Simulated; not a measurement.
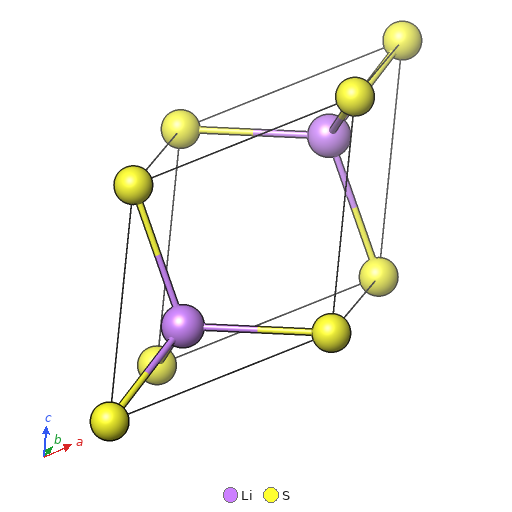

System: Li₂S, space group Fm-3m (No. 225). The picture shows the cell.

The given structure:
```yaml
crystal:
  lattice:
    - [0.00000, 2.85400, 2.85400]
    - [2.85400, 0.00000, 2.85400]
    - [2.85400, 2.85400, 0.00000]
  atoms:
    - { symbol: Li, position: [0.25000, 0.25000, 0.25000] }
    - { symbol: Li, position: [0.75000, 0.75000, 0.75000] }
    - { symbol: S, position: [0.00000, 0.00000, 0.00000] }
```

Computed with an electronic-structure code: biaxial strain in the xy plane and strain along z of a crystal, fractional coordinates fixed, by plane-wave density functional theory with PAW datasets, free energies less that of the undisturbed cell. Level: PBE, no spin polarisation.

wave cutoff 420 eV; k mesh 8×8×8; occupations Gaussian; smearing width 0.05 eV; k shift (0, 0, 0) (mesh steps); start as given.

Predict the map of the energy change over strain zz and strain xx = yy. The grid: strain zz −0.05, −0.025, 0, 0.025, 0.05 ; strain xx = yy −0.05, −0.025, 0, 0.025, 0.05.

At the origin the energy is lower than all eight neighbouring grid points, so a minimum lies at or close to the given structure. The energy change is least, 0.00 meV/atom, at strain zz of 0 and strain xx = yy of 0, and largest, 50.38 meV/atom, at strain zz of −0.05 and strain xx = yy of −0.05. Near the origin the softest direction lies along strain zz, turned by about 16° so that strain xx = yy takes the opposite sign; the curvature across the valley is 3.0 times that along it.

Energy change (meV/atom); rows strain xx = yy, columns strain zz:
```csv
,-0.05,-0.025,0,0.025,0.05
-0.05,50.38,35.50,26.96,24.36,27.31
-0.025,22.57,11.50,6.29,6.55,11.93
0,10.41,2.48,0.00,2.60,9.95
0.025,11.80,6.44,6.16,10.63,19.51
0.05,24.96,21.63,23.09,29.01,39.06
```

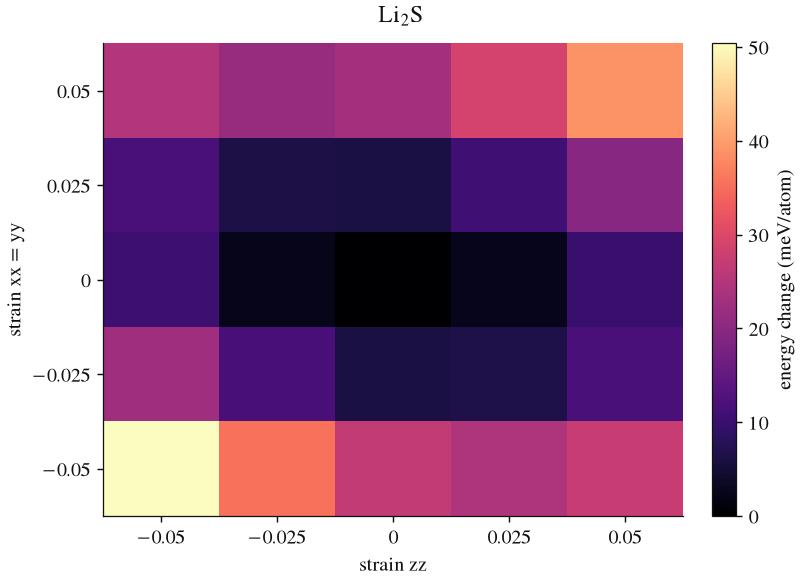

Note: reference crystal is not relaxed.

Timing: 25 of the runs behind this (PBE single point; inputs of 3 atoms) needed 0.76 to 1.7 s of wall time each (median 1.4 s), on one thread of Arm Neoverse V1 or Arm Neoverse V2. Launch command: `dft run input.yaml --threads 1 --pin off --max-ram 2560MiB --backend cpu --events-out ev --progress --plain --runs-dir out`. The hosts were shared, so the times are rough. The program was a development build.
